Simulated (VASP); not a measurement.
# A series of single points on Ta2N

System: Ta2N (P-3m1, 3 atoms in the cell).
Method: Kohn-Sham DFT of a periodic cell, PBE, VASP PAW PBE potentials, recommended, no spin polarisation (VASP 6.6.1).

The 7 runs differ only in the geometry, by an even scaling of the cell at fixed fractional positions. The structure derives from a Materials Project entry.

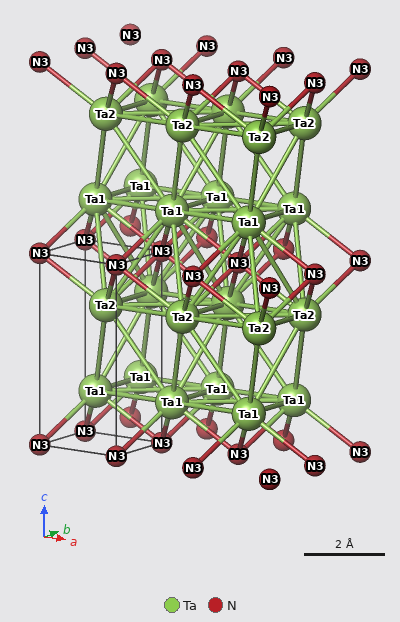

Figure 1. The structure of run 4 (ball-and-stick view of the cell of the calculation, repeated 3 × 2 × 2, seen slightly off an axis; atoms are numbered from 1 in the order of the input).

**INCAR of run 4**
```
SYSTEM = Ta2N
PREC = Accurate
ENCUT = 520
EDIFF = 1E-7
ISMEAR = -1
SIGMA = 0.05
LREAL = .FALSE.
LASPH = .TRUE.
NELM = 60
ALGO = Normal
ISIF = 2
LWAVE = .FALSE.
LCHARG = .FALSE.
GGA = PE
NBANDS = 20
```

**KPOINTS of run 4**
```
regular mesh
0
G
  10 10 6
  0 0 0
```

**POSCAR of run 4**
```
Ta2N
1.0
    3.1128615060      0.0000000000      0.0000000000
   -1.5564307530      2.6958171426      0.0000000000
    0.0000000000      0.0000000000      4.8698410000
Ta N
2 1
Direct
    0.3333333333      0.6666666667      0.2547110000
    0.6666666667      0.3333333333      0.7452890000
    0.0000000000      0.0000000000      0.0000000000
```

Command:
```bash
cat potpaw_PBE.64/Ta_pv/POTCAR potpaw_PBE.64/N/POTCAR > POTCAR
mpirun -np 1 vasp_std > vasp.out
```

Lattice vectors (Å) and fractional positions of run 4:
```
   3.112862    0.000000    0.000000
  -1.556431    2.695817    0.000000
   0.000000    0.000000    4.869841
Ta  0.333333  0.666667  0.254711
Ta  0.666667  0.333333  0.745289
N   0.000000  0.000000  0.000000
```

Run 2 has the same physical settings and fractional positions; its lattice vectors (Å) are:
```
   3.070791    0.000000    0.000000
  -1.535395    2.659383    0.000000
   0.000000    0.000000    4.804024
```

**Results, with one run withheld**

| run | volume per atom (Å³) | free energy per atom, from the lowest run given (meV) | pressure (GPa) |
| --- | --- | --- | --- |
| 1 | 12.805 | 43.75 | 18.88 |
| 2 | 13.077 | ? | ? |
| 3 | 13.350 | 3.62 | 5.03 |
| 4 | 13.622 | 0.00 | −0.85 |
| 5 | 13.895 | 5.87 | −6.13 |
| 6 | 14.167 | 20.24 | −10.87 |
| 7 | 14.439 | 42.27 | −15.13 |

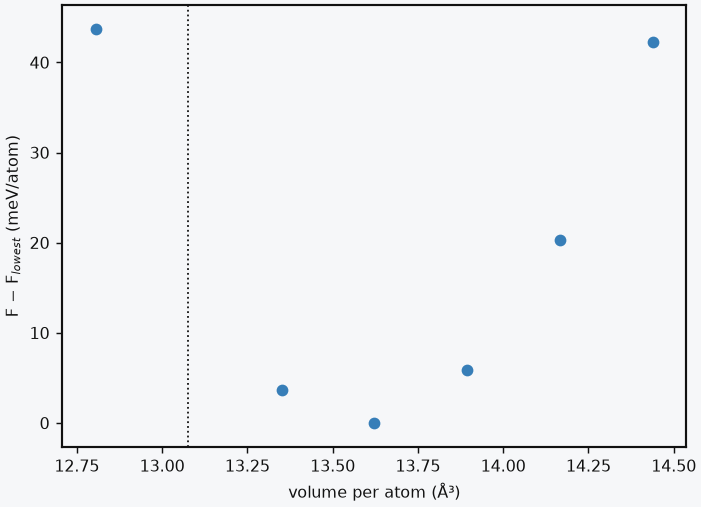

Figure 2. Free energy per atom of the runs given; the dotted line marks run 2.

Fit the runs given and predict run 2.

A cubic polynomial in V^(−2/3) (the Birch–Murnaghan form), fitted to the 6 runs given, misses them by under 0.01 meV per atom. With x = V^(−2/3) − 0.17470 Å⁻², it reads F = 0.67461 − 1630.3 x + 8.7007e+05 x² + 7.5984e+05 x³ (meV per atom). At run 2 it gives 17.84 meV per atom, and the run itself gives 17.80. The slope of the fit gives a pressure −dF/dV of 11.69 GPa there, and the run prints 11.58 GPa. The two needn't agree exactly: the fit is approximate, and the printed stress carries an error of its own. The fit has its minimum at 13.586 Å³ per atom, where V d²F/dV² gives 282 GPa. Cell shape and fractional positions are held, so this is the stiffness under even scaling; the relaxed bulk modulus wasn't computed.

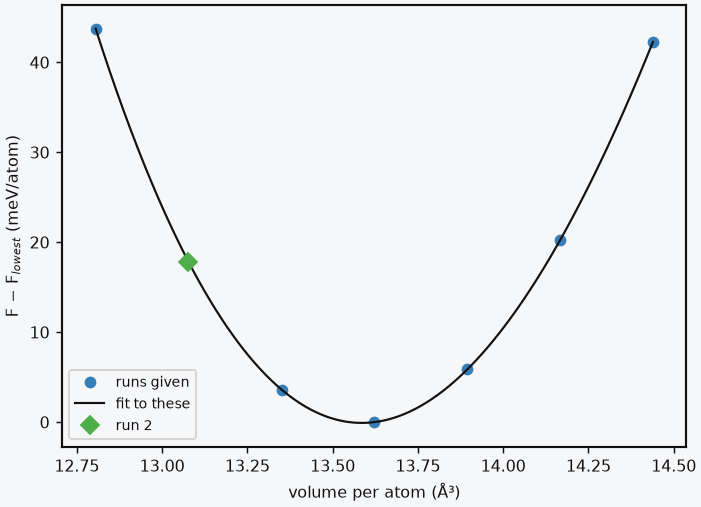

Figure 3. The fit and the withheld run.

**OSZICAR and lines of OUTCAR (run 2)**
```
N       E                     dE             d eps       ncg     rms          rms(c)
DAV:   1     0.214238416608E+03    0.21424E+03   -0.15064E+04  2880   0.139E+03
DAV:   2    -0.278323372526E+02   -0.24207E+03   -0.23579E+03  3296   0.400E+02
DAV:   3    -0.374101782300E+02   -0.95778E+01   -0.93473E+01  3496   0.718E+01
DAV:   4    -0.375591291476E+02   -0.14895E+00   -0.14759E+00  3556   0.829E+00
DAV:   5    -0.375608252419E+02   -0.16961E-02   -0.16952E-02  3560   0.701E-01    0.284E+01
DAV:   6    -0.346818811937E+02    0.28789E+01   -0.15554E+01  3744   0.252E+01    0.135E+01
DAV:   7    -0.343881255017E+02    0.29376E+00   -0.16661E+00  3216   0.846E+00    0.725E+00
DAV:   8    -0.343352945396E+02    0.52831E-01   -0.25676E-01  3328   0.399E+00    0.426E-01
DAV:   9    -0.343310234521E+02    0.42711E-02   -0.29769E-02  3528   0.110E+00    0.252E-01
DAV:  10    -0.343307460571E+02    0.27740E-03   -0.48484E-03  3644   0.551E-01    0.761E-02
DAV:  11    -0.343306405091E+02    0.10555E-03   -0.11418E-03  3356   0.203E-01    0.357E-02
DAV:  12    -0.343306189840E+02    0.21525E-04   -0.12324E-04  3344   0.758E-02    0.609E-03
DAV:  13    -0.343306192401E+02   -0.25613E-06   -0.10769E-05  3424   0.209E-02    0.409E-03
DAV:  14    -0.343306186170E+02    0.62315E-06   -0.18524E-06  3460   0.952E-03    0.141E-03
DAV:  15    -0.343306186750E+02   -0.57959E-07   -0.15037E-07  2108   0.308E-03
   1 F= -.34330619E+02 E0= -.34324057E+02  d E =-.131235E-01
[... from OUTCAR:]
  free energy    TOTEN  =       -34.33061867 eV
  energy without entropy =      -34.31749516  energy(sigma->0) =      -34.32405692
 E-fermi :   7.8533     XC(G=0): -13.0633     alpha+bet :-14.4260
  free  energy   TOTEN  =       -34.3306186750 eV
  energy  without entropy=      -34.3174951558  energy(sigma->0) =      -34.32405692
```

Notes: Spin–orbit coupling is left out, which matters for Ta. The cell holds an odd number of electrons but the run has no spin polarisation.

Wall time of the runs with 3 atoms in the input: PBE single point, 26 s; PBE equation of state (6 runs), 29 to 39 s each. They ran on one MPI rank of AMD EPYC 9R45 (Zen 5). This isn't a like-for-like benchmark. The hosts were shared, so the times are rough.
